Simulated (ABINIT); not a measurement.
# InTe (Fm-3m) in ABINIT: further runs

Aim: see how the results for InTe move with the level of theory and the settings. Levels: BLYP, PBE, AM05, RPBE. Tasks: band structure, equation of state.

Everything below comes from runs of ABINIT 10.8.3 (patched build). Logs are shortened: lines on timing, memory, paths and dates and some standing lists are left out, and cuts for length are marked. The log counts tension as positive stress, the text compression.

**1. Starting point**

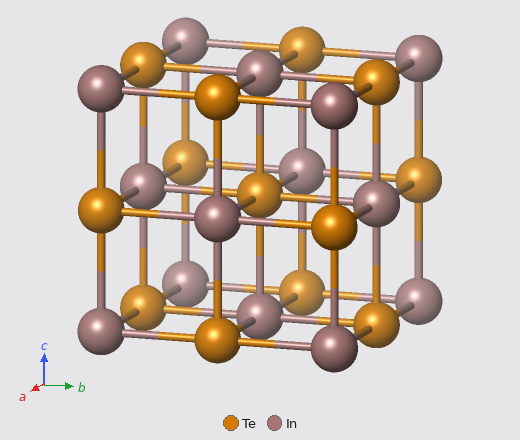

The structure, seen slightly off an axis (tellurium orange, indium brown).

**2. Band structure, BLYP, spin-orbit coupling, no magnetisation**

Input file run.abi:

```
ndtset 2

pp_dirpath "./"
pseudos "Te.GGA_PBE-JTH.xml, In.GGA_PBE-JTH.xml"

acell 4.3557777721 4.3557777721 4.3557777721 Angstrom
rprim
     0.0000000000     0.7071067812     0.7071067812
     0.7071067812     0.0000000000     0.7071067812
     0.7071067812     0.7071067812     0.0000000000
ntypat 2
znucl 52 49
natom 2
typat 1 2
xred
     0.5000000000     0.5000000000     0.5000000000
     0.0000000000     0.0000000000     0.0000000000

ecut 17.0
pawecutdg 34.0

ixc -106131

occopt 3
tsmear 0.00183747

nspinor 2
nspden 1
pawspnorb 1

nstep 100

iomode 3
prtwf 0
prteig 0
prtebands 0
enunit 1
prtden1 1
prtvha1 1
prtvclmb1 1
prtpot1 1

kptopt1 4
ngkpt1 8 8 8
nshiftk1 1
shiftk1 0.0 0.0 0.0
nband1 28
tolvrs1 1.0e-9

iscf2 -2
getden2 1
nband2 36
nbdbuf2 2
tolwfr2 1.0e-12
kptopt2 -9
ndivsm2 8
prteig2 1
kptbounds2
     0.0000000000     0.0000000000     0.0000000000
     0.5000000000     0.0000000000     0.5000000000
     0.5000000000     0.2500000000     0.7500000000
     0.3750000000     0.3750000000     0.7500000000
     0.0000000000     0.0000000000     0.0000000000
     0.5000000000     0.5000000000     0.5000000000
     0.6250000000     0.2500000000     0.6250000000
     0.5000000000     0.2500000000     0.7500000000
     0.5000000000     0.5000000000     0.5000000000
     0.3750000000     0.3750000000     0.7500000000
```

Potentials or basis: JTH PAW PBE v2.0.

Launch:

```
$ abinit run.abi > log 2>&1
```

run.abo:

```text
.Version 10.8.3 of ABINIT
 DATASET    1 : space group F4 3 2 (#209); Bravais cF (face-center cubic)
================================================================================
 Values of the parameters that define the memory need for DATASET  1.
     intxc =       0    ionmov =       0      iscf =      17    lmnmax =      18
     lnmax =       6     mgfft =      32  mpssoang =       3    mqgrid =    3001
     natom =       2  nloc_mem =       2    nspden =       1   nspinor =       2
    nsppol =       1      nsym =      24    n1xccc =       1    ntypat =       2
    occopt =       3   xclevel =       2
       mpw =        1363          nfft =       32768          nkpt =          32
 PAW method is used; the additional fine FFT grid is defined by:
   mgfftf=        45    nfftf =     91125
================================================================================
================================================================================

 DATASET    2 : space group F4 3 2 (#209); Bravais cF (face-center cubic)
================================================================================
 Values of the parameters that define the memory need for DATASET  2.
     intxc =       0    ionmov =       0      iscf =      -2    lmnmax =      18
     lnmax =       6     mgfft =      32  mpssoang =       3    mqgrid =    3001
     natom =       2  nloc_mem =       2    nspden =       1   nspinor =       2
    nsppol =       1      nsym =      24    n1xccc =       1    ntypat =       2
    occopt =       3   xclevel =       2
       mpw =        1363          nfft =       32768          nkpt =         139
 PAW method is used; the additional fine FFT grid is defined by:
   mgfftf=        45    nfftf =     91125
================================================================================
================================================================================

--------------------------------------------------------------------------------
------------- Echo of variables that govern the present computation ------------
--------------------------------------------------------------------------------
 -outvars: echo values of preprocessed input variables --------
            acell      8.2312270546E+00  8.2312270546E+00  8.2312270546E+00 Bohr
              amu      1.27600000E+02  1.14820000E+02
             ecut      1.70000000E+01 Hartree
           enunit           1
           getden1          0
           getden2          1
             iscf1         17
             iscf2         -2
                       outvar_i_n : Printing only first  50 k-points.
              ixc     -106131
           jdtset        1    2
                       outvar_i_n : Printing only first  50 k-points.
           kptopt1          4
           kptopt2         -9
         kptrlatt        8    0    0      0    8    0      0    0    8
          kptrlen1     6.58498164E+01
          kptrlen2     3.00000000E+01
            natom           2
            nband1         28
            nband2         36
           nbdbuf1          0
           nbdbuf2          2
           ndtset           2
           ndivsm1          0
           ndivsm2          8
            ngfft          32      32      32
          ngfftdg          45      45      45
             nkpt1         32
             nkpt2        139
          nspinor           2
            nstep         100
             nsym          24
           ntypat           2
           occopt           3
        pawcpxocc           2
        pawecutdg      3.40000000E+01 Hartree
        pawspnorb           1
         pawxcdev           0
        prtebands           0
           prteig1          0
[... 258 lines left out ...]
         ecut(hartree)=     34.000   => boxcut(ratio)=   2.03650
--------------------------------------------------------------------------------

================================================================================
 Non-SCF case, kpt    1 (  0.00000  0.00000  0.00000), residuals and eigenvalues=
  3.50E-13  5.14E-13  3.86E-13  4.27E-13  8.86E-13  8.60E-13  4.63E-13  6.78E-13
  4.44E-13  6.76E-13  5.71E-13  7.74E-13  5.69E-13  5.28E-13  3.02E-13  8.50E-13
  3.36E-13  8.31E-13  4.52E-13  5.74E-13  5.73E-13  8.76E-13  5.06E-13  4.69E-13
  6.01E-13  6.38E-13  3.39E-13  8.77E-13  3.16E-13  8.40E-13  3.06E-13  7.27E-13
  5.04E-13  7.35E-13  8.80E-13  6.46E-13
 -5.9045E-01 -5.9045E-01 -5.9045E-01 -5.9045E-01 -5.5949E-01 -5.5949E-01
 -5.5949E-01 -5.5949E-01 -5.5892E-01 -5.5892E-01 -4.9435E-01 -4.9435E-01
 -1.1681E-01 -1.1681E-01 -1.1256E-01 -1.1256E-01 -8.0006E-02 -8.0006E-02
 -8.0006E-02 -8.0006E-02  1.4985E-01  1.4985E-01  1.7839E-01  1.7839E-01
  1.7839E-01  1.7839E-01  1.8609E-01  1.8609E-01  1.8609E-01  1.8609E-01
[... 1643 lines left out ...]
  1.9299E-01  1.9299E-01  2.1949E-01  2.1949E-01  3.2337E-01  3.2337E-01
  3.4196E-01  3.4196E-01  4.3646E-01  4.3646E-01  4.8516E-01  4.8517E-01
 Non-SCF case, kpt  139 (  0.37500  0.37500  0.75000), residuals and eigenvalues=
  4.49E-13  3.85E-13  5.63E-13  8.45E-13  5.11E-13  4.74E-13  2.24E-13  6.53E-13
  7.86E-13  8.64E-13  5.93E-13  6.55E-13  4.54E-13  9.62E-13  4.51E-13  5.28E-13
  3.52E-13  5.17E-13  2.84E-13  6.59E-13  5.03E-13  7.70E-13  3.92E-13  8.57E-13
  2.52E-13  4.33E-13  5.47E-13  4.79E-13  2.97E-13  5.78E-13  3.05E-13  6.85E-13
  8.31E-13  8.60E-13  1.01E-09  4.71E-08
 -5.9180E-01 -5.9180E-01 -5.9024E-01 -5.9024E-01 -5.6216E-01 -5.6216E-01
 -5.5948E-01 -5.5948E-01 -5.5791E-01 -5.5791E-01 -4.3260E-01 -4.3260E-01
 -2.4281E-01 -2.4281E-01 -2.0403E-01 -2.0403E-01 -1.3057E-01 -1.3057E-01
 -8.2834E-02 -8.2834E-02  1.2364E-01  1.2364E-01  1.4624E-01  1.4624E-01
  1.9179E-01  1.9179E-01  2.2436E-01  2.2436E-01  3.2941E-01  3.2941E-01
  3.4940E-01  3.4940E-01  4.4150E-01  4.4150E-01  4.7729E-01  4.7729E-01

--- !ResultsGS
iteration_state: {dtset: 2, }
comment   : Summary of ground state results
lattice_vectors:
- [  0.0000000,   5.8203565,   5.8203565, ]
- [  5.8203565,   0.0000000,   5.8203565, ]
- [  5.8203565,   5.8203565,   0.0000000, ]
lattice_lengths: [   8.23123,    8.23123,    8.23123, ]
lattice_angles: [ 60.000,  60.000,  60.000, ] # degrees, (23, 13, 12)
lattice_volume:   3.9434719E+02
convergence: {deltae:  0.000E+00, res2:  0.000E+00, residm:  9.996E-13, diffor:  0.000E+00, }
etotal    :  -6.62624993E+01
entropy   :   0.00000000E+00
fermie    :  -2.81646006E-02
cartesian_stress_tensor: null
pressure_GPa: null
xred      :
- [  5.0000E-01,   5.0000E-01,   5.0000E-01, Te]
- [  0.0000E+00,   0.0000E+00,   0.0000E+00, In]
cartesian_forces: null
force_length_stats: {min: null, max: null, mean: null, }
...

 Integrated electronic density in atomic spheres:
 ------------------------------------------------
 Atom  Sphere_radius  Integrated_density
    1        2.31107          3.15572636
    2        2.50645         11.13835727

================================================================================

 ----iterations are completed or convergence reached----

 Mean square residual over all n,k,spin=   57.393E-14; max=  99.958E-14
 reduced coordinates (array xred) for    2 atoms
       0.500000000000      0.500000000000      0.500000000000
       0.000000000000      0.000000000000      0.000000000000

 cartesian coordinates (angstrom) at end:
    1      3.08000000005214     3.08000000005214     3.08000000005214
    2      0.00000000000000     0.00000000000000     0.00000000000000
 length scales=  8.231227054586  8.231227054586  8.231227054586 bohr
              =  4.355777772100  4.355777772100  4.355777772100 angstroms
 Eigenvalues (   eV  ) for nkpt= 139  k points:
 kpt#   1, nband= 36, wtk=  1.00000, kpt=  0.0000  0.0000  0.0000 (reduced coord)
 -16.06689  -16.06689  -16.06689  -16.06689  -15.22448  -15.22448  -15.22448  -15.22448
 -15.20888  -15.20888  -13.45199  -13.45199   -3.17851   -3.17851   -3.06297   -3.06297
  -2.17707   -2.17707   -2.17707   -2.17707    4.07756    4.07756    4.85428    4.85428
   4.85428    4.85428    5.06377    5.06377    5.06377    5.06377    5.10543    5.10543
   7.15562    7.15562    7.66335    7.66335
 kpt#   2, nband= 36, wtk=  1.00000, kpt=  0.0217  0.0000  0.0217 (reduced coord)
 -16.06684  -16.06684  -16.06679  -16.06679  -15.22450  -15.22450  -15.22442  -15.22442
 -15.20874  -15.20874  -13.44680  -13.44680   -3.35383   -3.35383   -2.96087   -2.96087
  -2.18702   -2.18702   -2.09877   -2.09877    4.02801    4.02801    4.74785    4.74785
   4.79392    4.79392    5.03340    5.03340    5.12264    5.12264    5.18490    5.18490
   7.21259    7.21259    7.67062    7.68534
 kpt#   3, nband= 36, wtk=  1.00000, kpt=  0.0435  0.0000  0.0435 (reduced coord)
 -16.06639  -16.06639  -16.06620  -16.06620  -15.22462  -15.22462  -15.22383  -15.22383
 -15.20778  -15.20778  -13.43120  -13.43120   -3.60725   -3.60725   -2.90275   -2.90275
  -2.21649   -2.21649   -1.88882   -1.88882    3.86506    3.86506    4.53169    4.53169
   4.70487    4.70487    4.91998    4.91998    5.26316    5.26316    5.36519    5.36519
[... 803 lines left out ...]
   5.30436    5.30436    5.84758    5.84758    8.68014    8.68014    9.05404    9.05404
  11.81843   11.81843   13.28540   13.28550
 kpt# 138, nband= 36, wtk=  1.00000, kpt=  0.3839  0.3839  0.7321 (reduced coord)
 -16.10133  -16.10133  -16.06141  -16.06141  -15.29396  -15.29396  -15.22442  -15.22442
 -15.18250  -15.18250  -11.79449  -11.79449   -6.71889   -6.71889   -5.45420   -5.45420
  -3.47422   -3.47422   -2.11043   -2.11043    3.33143    3.33143    3.82064    3.82064
   5.25156    5.25156    5.97265    5.97265    8.79924    8.79924    9.30524    9.30524
  11.87668   11.87668   13.20177   13.20218
 kpt# 139, nband= 36, wtk=  1.00000, kpt=  0.3750  0.3750  0.7500 (reduced coord)
 -16.10361  -16.10361  -16.06112  -16.06112  -15.29703  -15.29703  -15.22410  -15.22410
 -15.18157  -15.18157  -11.77167  -11.77167   -6.60709   -6.60709   -5.55181   -5.55181
  -3.55287   -3.55287   -2.25402   -2.25402    3.36454    3.36454    3.97950    3.97950
   5.21891    5.21891    6.10522    6.10522    8.96369    8.96369    9.50754    9.50754
  12.01371   12.01371   12.98785   12.98785

== END DATASET(S) ==============================================================
================================================================================

 -outvars: echo values of variables after computation  --------
            acell      8.2312270546E+00  8.2312270546E+00  8.2312270546E+00 Bohr
           etotal1    -6.6262499318E+01
            fcart1    -0.0000000000E+00 -0.0000000000E+00 -0.0000000000E+00
                      -0.0000000000E+00 -0.0000000000E+00 -0.0000000000E+00
            rprim      0.0000000000E+00  7.0710678120E-01  7.0710678120E-01
                       7.0710678120E-01  0.0000000000E+00  7.0710678120E-01
                       7.0710678120E-01  7.0710678120E-01  0.0000000000E+00
           strten1    -2.1976729282E-04 -2.1976729282E-04 -2.1976729282E-04
                       0.0000000000E+00  0.0000000000E+00  0.0000000000E+00
           xangst      3.0800000001E+00  3.0800000001E+00  3.0800000001E+00
                       0.0000000000E+00  0.0000000000E+00  0.0000000000E+00
             xred      5.0000000000E-01  5.0000000000E-01  5.0000000000E-01
                       0.0000000000E+00  0.0000000000E+00  0.0000000000E+00
 Calculation completed.
```

Run time: 7 min. Hardware: 1 thread of Arm Neoverse V2, shared host; peak memory 0.3 GiB.

Results:

* Free energy: -1803.0945 eV
* Band gap on the k mesh: none (metal or under the smearing width)
* Valence electrons inside the program's atomic spheres: Te 3.16; In 11.14

Levels at the corners of the path, in eV from the Fermi level:
| point | band 18 | band 19 | band 20 | band 21 | band 22 | band 23 |
| --- | --- | --- | --- | --- | --- | --- |
| Γ | -1.41 | -1.41 | -1.41 | 4.84 | 4.84 | 5.62 |
| X | -3.52 | -3.06 | -3.06 | 3.09 | 3.09 | 6.50 |
| W | -4.29 | 0.19 | 0.19 | 2.57 | 2.57 | 5.46 |
| K | -2.79 | -1.49 | -1.49 | 4.13 | 4.13 | 4.75 |
| Γ | -1.41 | -1.41 | -1.41 | 4.84 | 4.84 | 5.62 |
| L | -1.14 | 1.20 | 1.20 | 1.82 | 1.82 | 2.04 |
| U | -2.79 | -1.49 | -1.49 | 4.13 | 4.13 | 4.75 |
| W | -4.29 | 0.19 | 0.19 | 2.57 | 2.57 | 5.46 |
| L | -1.14 | 1.20 | 1.20 | 1.82 | 1.82 | 2.04 |
| K | -2.79 | -1.49 | -1.49 | 4.13 | 4.13 | 4.75 |

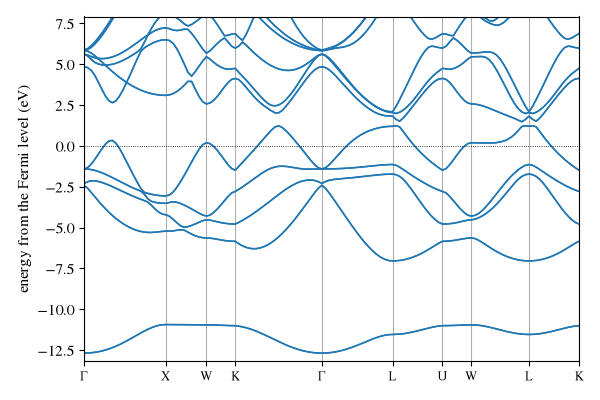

Bands along the path. Deeper bands lie below the picture.

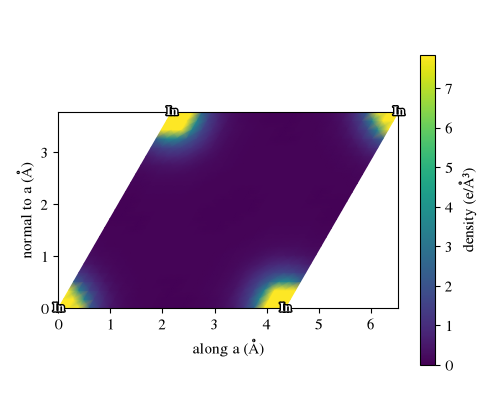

Electron density as the program wrote it (valence pseudo-density with compensation charges) in the ac plane at y = 0.000 (fractional), which holds In.

Caveat: the cutoff is too short for stress, so the log's stress isn't used; the PAW data sets were made with another functional, which shifts forces and pressure a little.

(Continued in part 2 of 2.)
